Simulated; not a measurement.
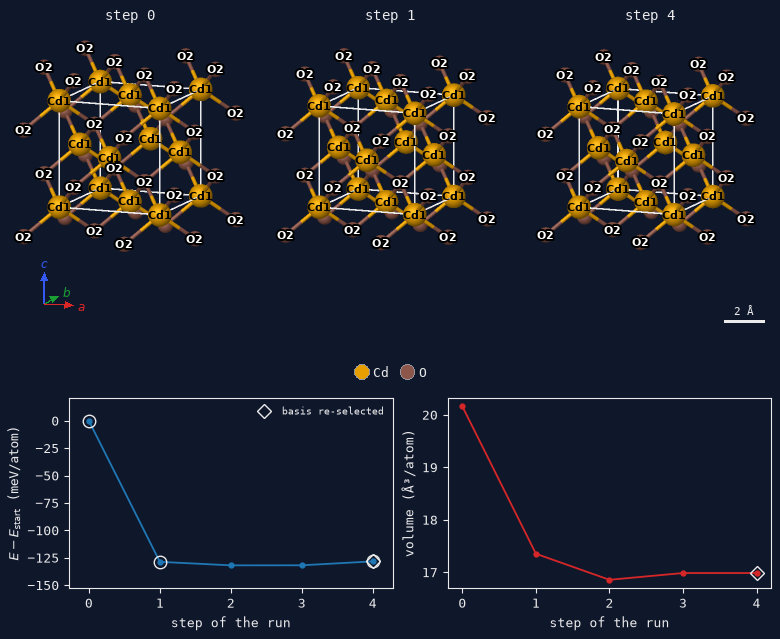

Frames of a relaxation of crystalline CdO (a generated structure, set up in F-43m) (coarse preliminary run), marked on the history of the run. A ball-and-stick model of the conventional cell (4 times the calculation's cell), seen slightly off an axis. Lengths and directions refer to the drawn axes.

Case: Te → O on all its sites, cell and atoms relaxed.

Level of theory: DFT PBE, scalar-relativistic, plane waves, PAW. (plane-wave cutoff 420 eV; k-point mesh 6 × 6 × 6; occupations gaussian; smearing width 0.1 eV; no spin polarisation; cell and atoms relaxed; force threshold 0.05 eV/Å; at most 60 steps)

Q: Describe the path.

A: After 3 accepted moves (4 points after the start) the energy has fallen by 128 meV per atom. All forces vanish by symmetry, so only the cell relaxes. Pressure: −10.73 GPa at the start and −0.36 GPa at the end. The SCF was repeated once at an unchanged geometry on a basis and grid sized afresh for the cell, which shifted the energy by 3.6 meV per atom at most. The atoms keep their places relative to the cell (all moves are under 0.005 Å). Cell: a = b = c 5.443 → 5.141 Å (−5.6 %). Volume −15.7 %. Near-neighbour distances that change, for instance: Cd1–O2 2.357 → 2.226 Å. The space group stays F-43m (No. 216). The run took 5.4 s on 1 thread of Intel(R) Xeon(R) 6975P-C (Granite Rapids), on a shared host, peak memory 0.34 GiB. Energy changes below include the shifts from bases selected anew. From step 0 to 1: volume −13.9 %, energy −129 meV per atom. From step 1 to 4: volume −2.1 %, energy +0.4 meV per atom.
